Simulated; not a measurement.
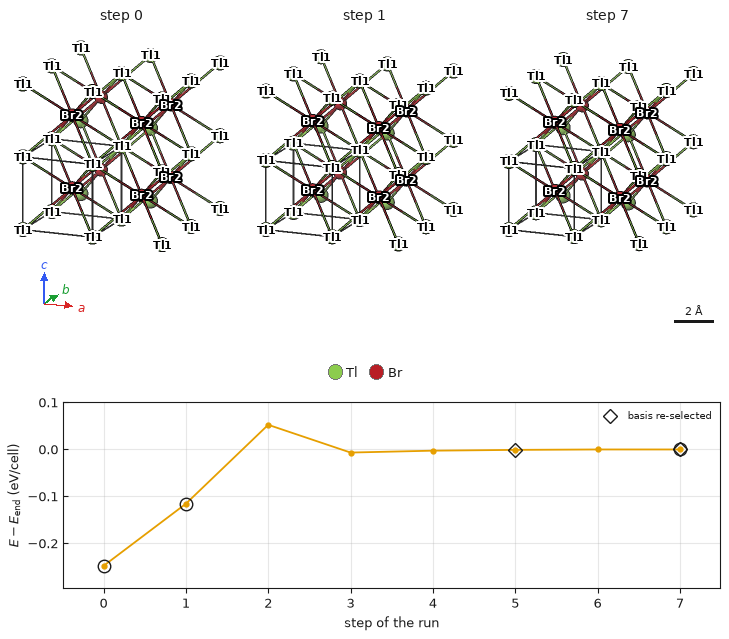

Frames of a relaxation of a crystal of TlBr (set up in Pm-3m), marked on the history of the run. The picture is a ball-and-stick view of the cell of the calculation, repeated 2 × 2 × 2 with one cell outlined, seen slightly off an axis.

Case: relaxed at 9 GPa.

All numbers below come from DFT PBEsol, scalar-relativistic, plane waves, PAW. Settings: plane-wave cutoff 420 eV; k-point mesh 8 × 8 × 8; occupations fixed; target pressure 9 GPa; no spin polarisation; cell and atoms relaxed; force threshold 0.001 eV/Å; at most 60 steps.

What happens along the run?

Over 5 accepted moves (7 points after the start) the energy rises by 0.248 eV per cell of the calculation. With the target pressure of 9 GPa, the enthalpy E + pV changes by −0.360 eV per cell of the calculation. All forces vanish by symmetry, so only the cell relaxes. The pressure goes from 0.00 to 9.00 GPa. The SCF was repeated twice at an unchanged geometry on a basis and grid sized afresh for the cell, which shifted the energy by 1.7 meV per cell of the calculation at most. The atoms keep their places relative to the cell (all moves are under 0.005 Å). The volume changes by −18.0 %, with a = b = c 3.914 → 3.663 Å (−6.4 %). Among the contacts that change: Tl1–Br2 3.390 → 3.173 Å. The space group stays Pm-3m (No. 221). From step 0 to 1: volume −13.9 %, energy +0.132 eV per cell of the calculation. From step 1 to 7: volume −4.8 %, energy +0.116 eV per cell of the calculation.

| step | E − E(0), meV/atom | pressure, GPa | volume, Å³/atom | note |
| --- | --- | --- | --- | --- |
| 0 | 0.00 | 0.00 | 29.990 |  |
| 1 | 66.12 | 5.99 | 25.814 |  |
| 2 | 150.17 | 10.34 | 24.131 |  |
| 3 | 120.63 | 8.90 | 24.626 |  |
| 4 | 122.63 | 9.00 | 24.590 |  |
| 5 | 123.47 | 8.98 | 24.590 | same geometry, new basis |
| 6 | 123.91 | 9.00 | 24.582 |  |
| 7 | 123.91 | 9.00 | 24.582 | same geometry, new basis |

Run time: the PBEsol cell relaxation behind this (2 atoms in its input) took 7.1 s (wall time) on one thread of Intel Xeon 6975P-C (Granite Rapids), with a peak memory of 0.37 GiB. Launch command: `dft run input.yaml --threads 1 --pin off --max-ram 1228MiB --backend cpu --events-out ev --progress --plain --runs-dir out`. The host was shared with other jobs. The program was a development build.
